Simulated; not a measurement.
The compound is Te2Ru (space group Pnnm, No. 58), taken as a calculation's input that goes back to an entry of the Crystallography Open Database (an earlier step may have relaxed or displaced it).

```cif
data_structure
_symmetry_space_group_name_H-M 'Pnnm'
_symmetry_Int_Tables_number 58
_cell_length_a 5.3345
_cell_length_b 6.4415
_cell_length_c 4.0382
_cell_angle_alpha 90.000
_cell_angle_beta 90.000
_cell_angle_gamma 90.000
_cell_volume 138.76
loop_
_atom_site_label
_atom_site_type_symbol
_atom_site_symmetry_multiplicity
_atom_site_Wyckoff_symbol
_atom_site_fract_x
_atom_site_fract_y
_atom_site_fract_z
_atom_site_occupancy
Te1 Te 4 g 0.21963 0.36712 0.00000 1
Ru1 Ru 2 a 0.00000 0.00000 0.00000 1
```

Bonds are taken as Ru–Te below 3 Å and Te–Te below 3.2 Å; no other contact counts. The graph is simplified in the usual way: terminal and isolated atoms are pruned, two-connected atoms become edges.

Derive the underlying net.

The result is a binodal (4,6)-connected, three-periodic net: Te is a 4-connected node; Ru is a 6-connected node, in the ratio 2:1. It is a single net, without interpenetration.

```csv
node,links,point symbol,coordination sequence
Te,4,4·5⁵,4 17 34 64 93 153 181 262
Ru,6,4²·5⁸·6²·8³,6 16 40 60 106 134 206 236
```

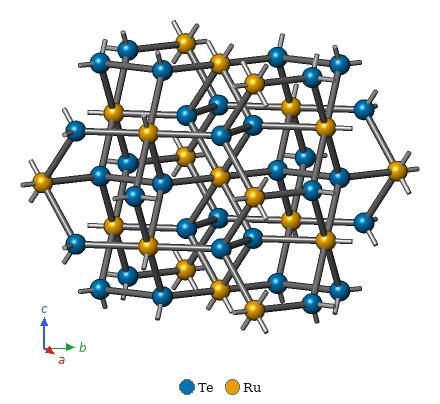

Nodes are coloured by element. Short stubs are edges that leave the cut-out.

A run of the r2SCAN single point behind this (6 atoms in its input) took 5.8 min of wall time on one thread of AMD EPYC 7R43 (Zen 3). Launch command: `dft run input.yaml --threads 1 --pin off --max-ram 2560MiB --backend cpu --events-out ev --progress --plain --runs-dir out`. The host was shared, and the program was a development build.
